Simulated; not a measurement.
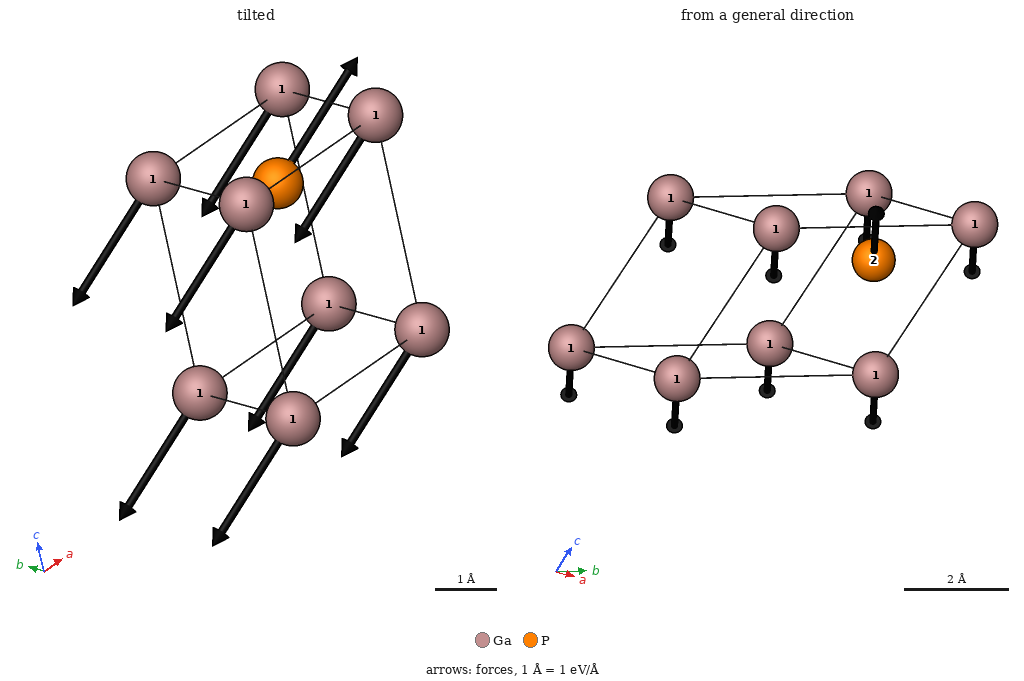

Spheres-only model, viewed slightly off an axis and from a general direction. The edges of the simulation cell are marked. The arrows are the computed forces on the atoms.

System: GaP. Level of theory and settings: unnamed code, DFT LDA, scalar-relativistic, plane waves, PAW, 420 eV cutoff, k-grid 8×8×8, Gaussian smearing of 0.05 eV, no spin polarisation.

Are the forces small enough to call this converged?

No. The atoms still feel forces of up to about 2.1 eV/Å, far above a usual threshold of 0.01 to 0.03 eV/Å.

Find the atom with the largest force.

Ga1 and P2, about 2.1 eV/Å.

Starting structure: a structure as deposited in the Crystallography Open Database. The cell was then strained or its atoms displaced on purpose. It went into a calculation with the program.

The LDA single point behind this (2 atoms in its input) took 8.9 s of wall time on one thread of AMD EPYC (Zen 3), with a peak memory of 0.37 GiB. The host was shared with other jobs. The program was a development build.
